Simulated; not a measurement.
**Energy of GeSi₇ along a shift of atoms along one path**

System: GeSi₇ (Cmm2, 8 atoms in the cell).
Method: DFT r2SCAN, scalar-relativistic, plane waves, PAW, no spin polarisation.

The 5 runs differ only in the geometry, by a shift of atoms along one path in a fixed cell. The shift s is measured from run 3: Ge8 moves along the Cartesian direction (0.00, 0.00, −1.00). The structure derives from a Materials Project entry.

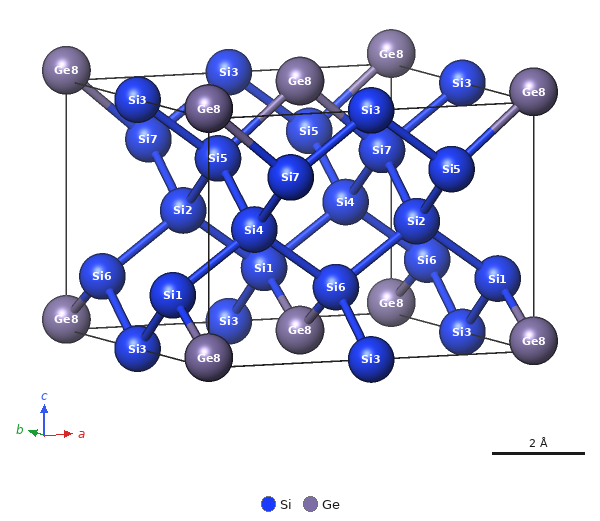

Figure 1. The structure of run 3 (ball-and-stick view of the cell 2 times as large as that of the calculation, set on its symmetry axes, seen slightly off an axis; atoms are numbered from 1 in the order of the input).

**Input of run 3**
```yaml
crystal:
  lattice:
    - [5.4679684317, 0.0, 0.0]
    - [0.0, 5.4679684317, 0.0]
    - [0.0, 0.0, 5.4679684317]
  atoms:
    - { symbol: Si, position: [0.2524307582, 0.2524307582, 0.2524307582] }
    - { symbol: Si, position: [0.0, 0.5, 0.5] }
    - { symbol: Si, position: [0.5, 0.5, 0.0] }
    - { symbol: Si, position: [0.5, 0.0, 0.5] }
    - { symbol: Si, position: [0.7475692418, 0.2524307582, 0.7475692418] }
    - { symbol: Si, position: [0.7475692418, 0.7475692418, 0.2524307582] }
    - { symbol: Si, position: [0.2524307582, 0.7475692418, 0.7475692418] }
    - { symbol: Ge, position: [0.0, 0.0, 0.0411487379] }
basis:
  ecutwfc: 500
kpoints:
  mp_grid: { grid: [6, 6, 6] }
hamiltonian:
  xc: r2scan
scf:
  occupations: { method: gaussian, width: 0.05 }
output:
  forces: true
  stress: true
  eigenvalues: true
```

Command:
```bash
dft run input.yaml --threads 2 --pin off --max-ram 5120MiB --backend cpu --events-out ev --progress --plain --runs-dir out
```

Lattice vectors (Å) and fractional positions of run 3:
```
   5.467968    0.000000    0.000000
   0.000000    5.467968    0.000000
   0.000000    0.000000    5.467968
Si  0.252431  0.252431  0.252431
Si  0.000000  0.500000  0.500000
Si  0.500000  0.500000  0.000000
Si  0.500000  0.000000  0.500000
Si  0.747569  0.252431  0.747569
Si  0.747569  0.747569  0.252431
Si  0.252431  0.747569  0.747569
Ge  0.000000  0.000000  0.041149
```

Run 2 differs from it as follows:
```diff
-    - { symbol: Ge, position: [0.0, 0.0, 0.0411487379] }
+    - { symbol: Ge, position: [0.0, 0.0, 0.0548649839] }
```

**Results, with one run withheld**

```tsv
run	shift s of Ge8 (Å)	free energy per atom, from the lowest run given (meV)	pressure (GPa)	gap on the mesh (eV)	force along the path (eV/Å)
1	−0.1500	106.25	1.29	0.27	4.511
2	−0.0750	?	?	?	?
3	0.0000	36.48	0.50	0.35	2.876
4	0.1500	0.00	0.08	0.50	0.987
5	0.3750	13.81	0.24	0.42	−1.953
```

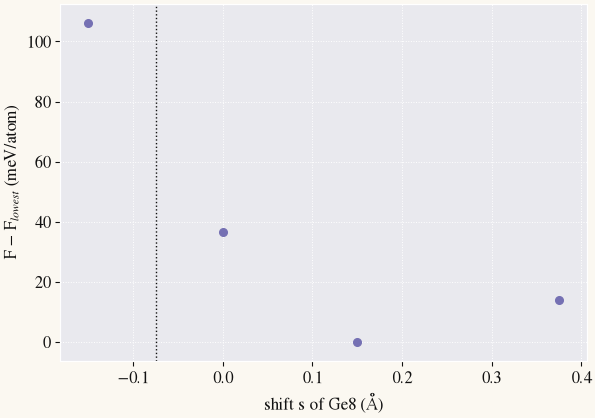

Figure 2. Free energy per atom of the runs given; the dotted line marks run 2.

What should run 2 give?

A quadratic polynomial in the coordinate, fitted to the 4 runs given, misses them by at most 0.63 meV per atom. With x = s − 0.0938, it reads F = 9.6257 − 206.06 x + 784.19 x² (meV per atom). At run 2 it gives 66.75 meV per atom, and the run itself gives 67.53. The slope of the fit gives a force −dF/ds of 3.766 eV/Å along the path (summed over the atoms that move), and the printed forces give 3.735 eV/Å. The fit has its minimum at s = 0.2252 Å. The gap on the mesh lies between 0.27 eV (run 1) and 0.50 eV (run 4); run 2 has 0.33 eV. These are gaps of this functional on this mesh, which can miss the band edges; they aren't the measured gap.

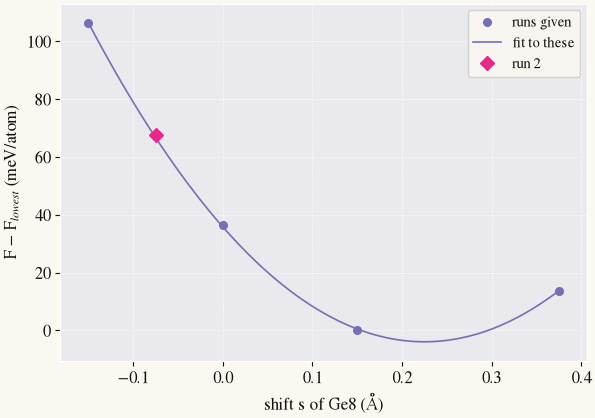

Figure 3. The fit and the withheld run.

**Output, shortened to warnings, some set-up lines, iterations and results (run 2)**
```
Basis set: ecut = 500 eV, 4139 PW (Γ), exchange–correlation on 160×160×160 points (64 copies of the dense FFT grid, shifted against one another)
Symmetry: 4 space group operations
k-points: 52 of 216 (time reversal used)
Initial density: superposition of atomic densities (neutral atoms: chi_scale 0, normalization atom), corrected by the library's trained network
[...]
SCF iter   1: F=—  HF=-8775.712482 eV  |F-HF|=—  |Δ(HF+E_count)|=         —  Δρ=4.08e-3  dr2=3.20e-2  dr2_τ=4.54e-2  ethr=1.77e-3  ⟨swp⟩=8.0  Hψ=8155  notcnv=0  defer=1
SCF iter   2: F=—  HF=-8775.764358 eV  |F-HF|=—  |Δ(HF+E_count)|=   5.19e-2  Δρ=2.23e-3  dr2=7.12e-3  dr2_τ=4.62e-5  ethr=7.61e-5  ⟨swp⟩=2.1  Hψ=3286  notcnv=0  defer=155
SCF iter   3: F=—  HF=-8775.763272 eV  |F-HF|=—  |Δ(HF+E_count)|=   1.09e-3  Δρ=1.15e-3  dr2=1.71e-3  dr2_τ=1.57e-5  ethr=1.69e-5  ⟨swp⟩=2.0  Hψ=1613  notcnv=0  defer=103
SCF iter   4: F=—  HF=-8775.762965 eV  |F-HF|=—  |Δ(HF+E_count)|=   3.07e-4  Δρ=1.36e-4  dr2=2.68e-5  dr2_τ=3.32e-7  ethr=4.08e-6  ⟨swp⟩=2.5  Hψ=2052  notcnv=0  defer=103
SCF iter   5: F=—  HF=-8775.762968 eV  |F-HF|=—  |Δ(HF+E_count)|=   2.43e-6  Δρ=3.23e-5  dr2=1.88e-6  dr2_τ=2.27e-8  ethr=6.38e-8  ⟨swp⟩=2.0  Hψ=2387  notcnv=0  defer=103
SCF iter   6: F=-8775.762969 eV  HF=-8775.762969 eV  |F-HF|=2.66e-8  |Δ(HF+E_count)|=   7.87e-7  Δρ=5.96e-6  dr2=7.74e-8  dr2_τ=8.05e-10  ethr=2.38e-10  ⟨swp⟩=8.0  Hψ=7725  …
SCF 1 converged in 6 iterations: F = -8775.762969 eV  dr2 = 7.74e-8
SCF converged after 6 iterations
Free energy (F): -8775.762969 eV
Harris-Foulkes:  -8775.762969 eV  (|F-HF|=2.66e-8)
Internal energy: -8775.762969 eV  (E = F + TS)
E sigma→0 (E₀):  -8775.762969 eV
Fermi energy:    6.832216 eV
--- Per-component energies (eV) ---
  E_band       = -150.374168
  E_kinetic    = 394.502495
  E_local      = -3229.683546  (includes V_loc(G=0)·N_el)
  E_nonlocal   = 595.405114
  E_hartree    = 1415.962389
  E_xc         = -429.939550
  E_vxc        = -416.545194  (∫ρ·V_xc dr)
  E_paw        = -5670.752487  (= ΣΔE_a)
  E_vpaw       = -343.449398  (= ΣTr[D̂ρ^β])
  E_aug_tail   = 0.000046  (compensation charges beyond the density's cutoff)
  E_vtau       = 17.472358  (kinetic-family band-sum trace: ∫τ·v_τ [+ j·A + Jᵃ·Aᵃ] dr)
  E_ewald      = -1849.636634
  E_core_change = -1.620797  (= ΣΔE_core)
  E_smearing   = -0.000000  (= −TS)
  E_closure    = 0.000000  (closes the sum)
  Σ components = -8775.762969   (vs F -8775.762969, Δ=0.00e0)
--- Forces (eV/Å), atoms counted from 1 ---
  atom   1  Si     0.97183498     0.97183498     1.03321969
  atom   2  Si    -0.00000000    -0.00000000     0.28183939
  atom   3  Si     0.00000000    -0.00000000    -0.49255547
  atom   4  Si     0.00000000    -0.00000000     0.28183939
  atom   5  Si     0.47713215    -0.47713215     0.79851492
  atom   6  Si    -0.97183498    -0.97183498     1.03321969
  atom   7  Si    -0.47713215     0.47713215     0.79851492
  atom   8  Ge     0.00000000    -0.00000000    -3.73458662
  max |Σ_I F_I| component: 5.90e-6 eV/Å
--- Stress (GPa, compression-positive) ---
        1.381887       3.012493      -0.000000
        3.012493       1.381887      -0.000000
       -0.000000      -0.000000      -0.221771
  P = ⅓ Tr σ = 0.8473 GPa (8.473 kbar)
```

Run times: 5 timed runs behind this (r2SCAN single point; inputs of 8 atoms) took 13 to 20 s of wall time each (median 15 s), on 2 threads of virtual AMD Turin (Zen 5). The hosts were shared, so the times are rough. The program was a development build.
